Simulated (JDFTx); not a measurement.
# Run report: SnO, band-structure run

- system: SnO (P4/nmm, 4 atoms in the cell)
- method: Kohn-Sham DFT of a periodic cell, LDA, PseudoDojo-SR-LDA-0.4.1-standard, no spin polarisation (JDFTx 1.7.0 (patched build))

The structure derives from a Materials Project entry.

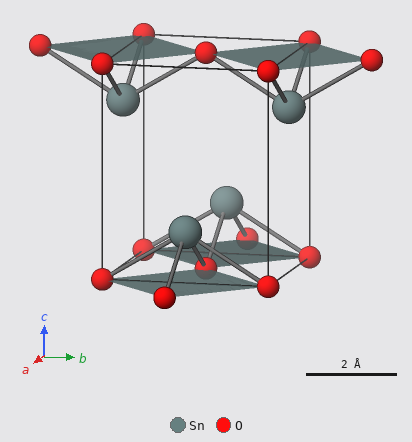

Fig. 1: The structure as given in the input (polyhedral view of the cell of the calculation, seen slightly off an axis; polyhedra are completed across the faces of the cell). An atom can appear more than once, as a periodic image.

## Summary

```tsv
quantity	value
outcome	converged
space group (tolerance 0.01 Å)	P4/nmm (129)
electrons treated	40
Fermi energy	9.655 eV
gap on the band path	0.21 eV
hardware	1 thread of Intel Xeon (Granite Rapids), 32 GiB of memory available, shared host
wall time	42 s
peak memory	0.21 GiB
```

## Input file
```
lattice \
    7.2068394886     0.0000000000     0.0000000000 \
    0.0000000000     7.2068394886     0.0000000000 \
    0.0000000000     0.0000000000     9.2349277318
coords-type Cartesian
ion Sn     3.6034197443     0.0000000000     7.0612671447 1
ion Sn     0.0000000000     3.6034197443     2.1736605871 1
ion O      0.0000000000     0.0000000000     0.0000000000 1
ion O      3.6034197443     3.6034197443     0.0000000000 1

ion-species pseudo/Sn.upf
ion-species pseudo/O.upf
elec-cutoff 42 336
elec-ex-corr lda-PW
elec-smearing Fermi 0.0018374661
elec-n-bands 27
electronic-minimize nIterations 30 energyDiffThreshold 1e-06
davidson-band-ratio 1.3
forces-output-coords Cartesian
include path.kpoints
symmetries none
fix-electron-density run.$VAR

dump-name bands.$VAR
dump End Ecomponents EigStats BandEigs Kpoints Forces
```

## File path.kpoints
```
kpoint +0.0000000000 +0.0000000000 +0.0000000000 0.020000000000
kpoint +0.0000000000 +0.1250000000 +0.0000000000 0.020000000000
kpoint +0.0000000000 +0.2500000000 +0.0000000000 0.020000000000
kpoint +0.0000000000 +0.3750000000 +0.0000000000 0.020000000000
kpoint +0.0000000000 +0.5000000000 +0.0000000000 0.020000000000
kpoint +0.1000000000 +0.5000000000 +0.0000000000 0.020000000000
kpoint +0.2000000000 +0.5000000000 +0.0000000000 0.020000000000
kpoint +0.3000000000 +0.5000000000 +0.0000000000 0.020000000000
kpoint +0.4000000000 +0.5000000000 +0.0000000000 0.020000000000
kpoint +0.5000000000 +0.5000000000 +0.0000000000 0.020000000000
kpoint +0.4285714286 +0.4285714286 +0.0000000000 0.020000000000
kpoint +0.3571428571 +0.3571428571 +0.0000000000 0.020000000000
kpoint +0.2857142857 +0.2857142857 +0.0000000000 0.020000000000
kpoint +0.2142857143 +0.2142857143 +0.0000000000 0.020000000000
kpoint +0.1428571429 +0.1428571429 +0.0000000000 0.020000000000
kpoint +0.0714285714 +0.0714285714 +0.0000000000 0.020000000000
kpoint +0.0000000000 +0.0000000000 +0.0000000000 0.020000000000
kpoint +0.0000000000 +0.0000000000 +0.1250000000 0.020000000000
kpoint +0.0000000000 +0.0000000000 +0.2500000000 0.020000000000
kpoint +0.0000000000 +0.0000000000 +0.3750000000 0.020000000000
kpoint +0.0000000000 +0.0000000000 +0.5000000000 0.020000000000
kpoint +0.0000000000 +0.1000000000 +0.5000000000 0.020000000000
kpoint +0.0000000000 +0.2000000000 +0.5000000000 0.020000000000
kpoint +0.0000000000 +0.3000000000 +0.5000000000 0.020000000000
kpoint +0.0000000000 +0.4000000000 +0.5000000000 0.020000000000
kpoint +0.0000000000 +0.5000000000 +0.5000000000 0.020000000000
kpoint +0.1000000000 +0.5000000000 +0.5000000000 0.020000000000
kpoint +0.2000000000 +0.5000000000 +0.5000000000 0.020000000000
kpoint +0.3000000000 +0.5000000000 +0.5000000000 0.020000000000
kpoint +0.4000000000 +0.5000000000 +0.5000000000 0.020000000000
kpoint +0.5000000000 +0.5000000000 +0.5000000000 0.020000000000
kpoint +0.4444444444 +0.4444444444 +0.5000000000 0.020000000000
kpoint +0.3888888889 +0.3888888889 +0.5000000000 0.020000000000
kpoint +0.3333333333 +0.3333333333 +0.5000000000 0.020000000000
kpoint +0.2777777778 +0.2777777778 +0.5000000000 0.020000000000
kpoint +0.2222222222 +0.2222222222 +0.5000000000 0.020000000000
kpoint +0.1666666667 +0.1666666667 +0.5000000000 0.020000000000
kpoint +0.1111111111 +0.1111111111 +0.5000000000 0.020000000000
kpoint +0.0555555556 +0.0555555556 +0.5000000000 0.020000000000
kpoint +0.0000000000 +0.0000000000 +0.5000000000 0.020000000000
kpoint +0.0000000000 +0.5000000000 +0.0000000000 0.020000000000
kpoint +0.0000000000 +0.5000000000 +0.1250000000 0.020000000000
kpoint +0.0000000000 +0.5000000000 +0.2500000000 0.020000000000
kpoint +0.0000000000 +0.5000000000 +0.3750000000 0.020000000000
kpoint +0.0000000000 +0.5000000000 +0.5000000000 0.020000000000
kpoint +0.5000000000 +0.5000000000 +0.0000000000 0.020000000000
kpoint +0.5000000000 +0.5000000000 +0.1250000000 0.020000000000
kpoint +0.5000000000 +0.5000000000 +0.2500000000 0.020000000000
kpoint +0.5000000000 +0.5000000000 +0.3750000000 0.020000000000
kpoint +0.5000000000 +0.5000000000 +0.5000000000 0.020000000000
```

Run as:
```bash
jdftx -c 1 -i bands.in -o bands.out
```

## What the program printed
```
*************** JDFTx 1.7.0 (patched build) ***************

Input parsed successfully to the following command list (including defaults):
[... the input with its defaults ...]

---------- Initializing the Grid ----------
R =
[      7.20684            0            0  ]
[            0      7.20684            0  ]
[            0            0      9.23493  ]
unit cell volume = 479.649
G =
[   0.871836          0          0  ]
[          0   0.871836          0  ]
[          0          0   0.680372  ]
Minimum fftbox size, Smin = [  60  60  80  ]
Chosen fftbox size, S = [  60  60  80  ]

---------- Initializing tighter grid for wavefunction operations ----------
R =
[      7.20684            0            0  ]
[            0      7.20684            0  ]
[            0            0      9.23493  ]
unit cell volume = 479.649
G =
[   0.871836          0          0  ]
[          0   0.871836          0  ]
[          0          0   0.680372  ]
Minimum fftbox size, Smin = [  44  44  56  ]
Chosen fftbox size, S = [  48  48  56  ]

---------- Exchange Correlation functional ----------
Initalized Slater LDA exchange.
Initalized Perdew-Wang LDA correlation.

---------- Setting up pseudopotentials ----------
Width of ionic core gaussian charges (only for fluid interactions / plotting) set to 0

Reading pseudopotential file 'pseudo/Sn.upf':
  'Sn' pseudopotential, 'SLA  PW   NOGX NOGC' functional
  Generated using ONCVPSP code by D. R. Hamann
  14 valence electrons, 3 orbitals, 6 projectors, 1001 radial grid points, with lMax = 2
    4D    l: 2   occupation: 10.0   eigenvalue: -0.951956
    5S    l: 0   occupation:  2.0   eigenvalue: -0.397282
    5P    l: 1   occupation:  2.0   eigenvalue: -0.142135
  Core radius for overlap checks: 2.33 bohrs.

Reading pseudopotential file 'pseudo/O.upf':
  'O' pseudopotential, 'SLA  PW   NOGX NOGC' functional
  Generated using ONCVPSP code by D. R. Hamann
  6 valence electrons, 2 orbitals, 5 projectors, 926 radial grid points, with lMax = 2
    2S    l: 0   occupation:  2.0   eigenvalue: -0.872925
    2P    l: 1   occupation:  4.0   eigenvalue: -0.338004
  Core radius for overlap checks: 1.39 bohrs.

Initialized 2 species with 4 total atoms.

Folded 50 k-points by 1x1x1 to 50 k-points.

---------- Setting up k-points, bands, fillings ----------
No reducable k-points.
Computing the number of bands and number of electrons
Calculating initial fillings.
nElectrons:  40.000000   nBands: 27   nStates: 50

----- Setting up reduced wavefunction bases (one per k-point) -----
average nbasis = 6229.160 , ideal nbasis = 6235.785

---------- Setting up ewald sum ----------
Optimum gaussian width for ewald sums = 2.478608 bohr.
Real space sum over 1089 unit cells with max indices [  5  5  4  ]
Reciprocal space sum over 2535 terms with max indices [  6  6  7  ]

---------- Allocating electronic variables ----------
Reading n from file 'run.n' ... done
Initializing wave functions:  linear combination of atomic orbitals
Note: number of bands (27) exceeds available atomic orbitals (26)

----------- Band structure minimization -------------
Minimization will be done independently for each quantum number.

---- Minimization of quantum number:     0  [ +0.0000000 +0.0000000 +0.0000000 ]  0.040000000 ----
BandDavidson: Iter:   0  Eband: +0.027665603495223
BandDavidson: Iter:   1  Eband: +0.011766221135116  dEband: -1.589938e-02
BandDavidson: Iter:   2  Eband: +0.008408685535277  dEband: -3.357536e-03
BandDavidson: Iter:   3  Eband: +0.007965596756038  dEband: -4.430888e-04
[... 624 lines of inner loops ...]
BandDavidson: Iter:   7  Eband: +0.004847992442842  dEband: -2.069773e-06
BandDavidson: Iter:   8  Eband: +0.004847213757191  dEband: -7.786857e-07
BandDavidson: Converged (dEband<1.000000e-06)
	FillingsUpdate:  mu: +0.354683161  nElectrons: 40.000000
WARNING: these k-points are no uniform mesh, so that mu and the fillings of partly filled bands are only those of these points: take mu from the calculation that made the density or potential.

Dumping 'bands.eigStats' ...
	eMin: -0.448415 at state 0 ( [ +0.000000 +0.000000 +0.000000 ] spin 0 )
	HOMO: +0.350947 at state 15 ( [ +0.071429 +0.071429 +0.000000 ] spin 0 )
	mu  : +0.354683
	LUMO: +0.358694 at state 45 ( [ +0.500000 +0.500000 +0.000000 ] spin 0 )
	eMax: +0.719140 at state 27 ( [ +0.200000 +0.500000 +0.500000 ] spin 0 )
	HOMO-LUMO gap: +0.007747
	Optical gap  : +0.073202 at state 17 ( [ +0.000000 +0.000000 +0.125000 ] spin 0 )
Done!
```
